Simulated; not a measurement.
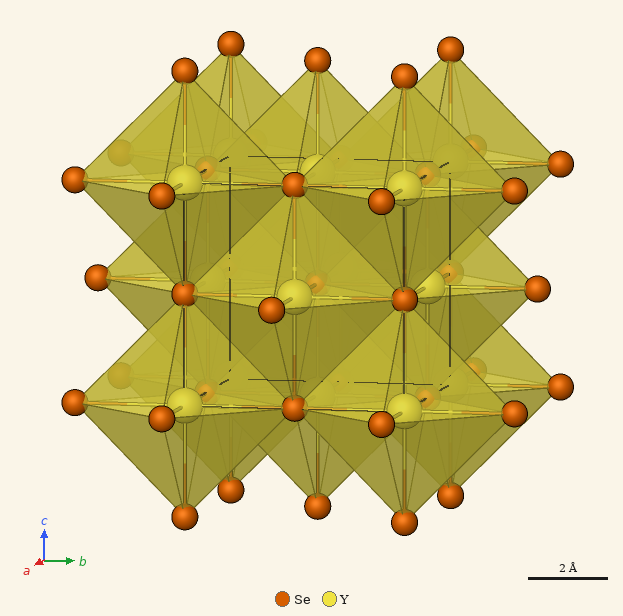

View slightly off an axis, drawn as a polyhedral model. Thin lines show the conventional unit cell, with boundary atoms drawn in all their periodic places. A few atoms beyond the faces are included. Cell: a = 5.71 Å, b = 5.71 Å, c = 5.71 Å, α = 90.00°, β = 90.00°, γ = 90.00°.

Where the cell comes from: a structure as deposited in the Crystallography Open Database, scaled to 97.8 % of the listed volume. No relaxation was applied. It was run through an electronic-structure code as a DFT input.

Q: Explain the picture.

A: The compound is YSe. It belongs to space group Fm-3m (No. 225) and has a face-centred cubic lattice. Type of structure: rock salt (NaCl type). Cell content: 4 Y, 4 Se, that is 4 formula units. The polyhedra are YSe6 octahedra; they share corners and edges. The Se atoms are each bonded to six Y in an octahedral arrangement at about 2.9 Å. Y bonds to six Se in an octahedral arrangement at about 2.9 Å.

Calculation details: DFT, PAW plane waves, PBE, spin-orbit; wavefunction cutoff 420 eV, k-points about 0.19 Å⁻¹ apart, Fermi-Dirac smearing of 0.15 eV, no moments seeded, so the run stays non-magnetic, spinor wavefunctions.

Q: How large a gap does the method give, if there is one?

A: A metal: bands cross the Fermi level.

Q: State the Bader charges by element.

A: Y +1.59 e; Se -1.59 e.

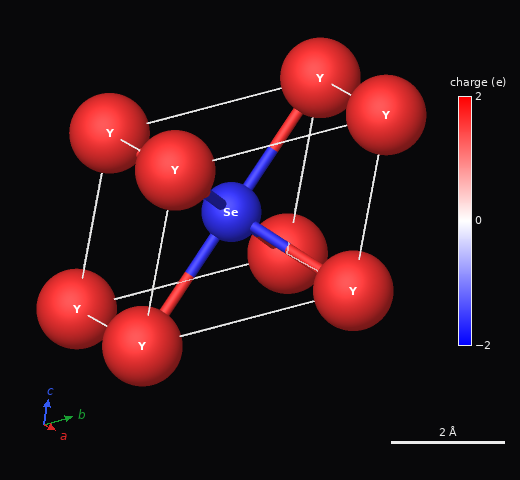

The atoms coloured by those charges. The run's cell of 2 atoms is drawn, so axes and origin can differ from the first picture.

Q: Do the forces and the stress vanish for this geometry?

A: No. All forces vanish to within 0.01 eV/Å. The pressure is 2.9 GPa, so the cell would expand.

Run time: the run behind this (2 atoms in its input) took 21 s of wall time on 2 threads (processor not recorded). The program was a development build.
